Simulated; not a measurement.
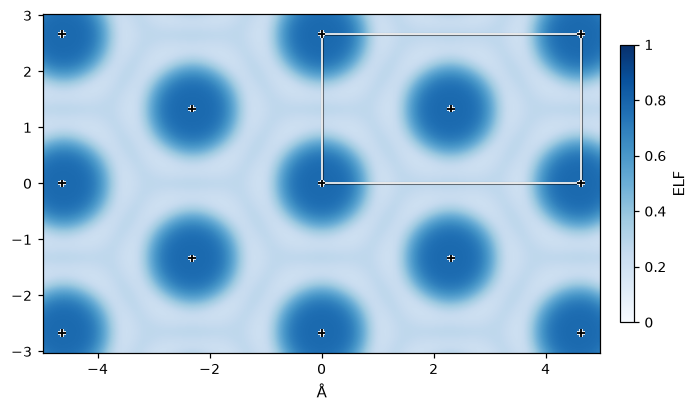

The electron localisation function on a plane through atoms (crosses mark nuclei in the plane).

Level of theory: DFT PBEsol, scalar-relativistic, plane waves, PAW.

Candidates:
A. Rh, a = 4.63 Å, b = 2.67 Å, c = 13.12 Å, α = 90.00°, β = 93.37°, γ = 90.00°. Space group C2/m; not relaxed (largest force 0.7 eV/Å); computed without spin polarisation.
B. HgTe, a = 6.00 Å, b = 6.00 Å, c = 6.01 Å, α = 90.00°, β = 90.00°, γ = 90.00°. Space group Cmcm; a structure from a database of computed crystals, not necessarily the ambient phase.
C. InGaAs$_{2}$, a = 4.15 Å, b = 4.15 Å, c = 20.42 Å, α = 90.00°, β = 90.00°, γ = 120.00°. Space group R3m; a structure from a database of computed crystals, not necessarily the ambient phase.

Which candidate gave the map?

Answer. Candidate A: Rh on the (001) plane of the conventional cell, which holds Rh. Rh–Rh (2.67 Å): the ELF is about 0.30 at the midpoint; no shared electron pair shows on this line.

Timing: 3 timed runs behind this (inputs of 4 to 6 atoms) took 14 s to 1.8 min of wall time each, on 1 to 2 threads of AMD EPYC 9R45 (Zen 5) or Intel Xeon 6975P-C (Granite Rapids). The hosts were shared, so the times are rough. The program was a development build.
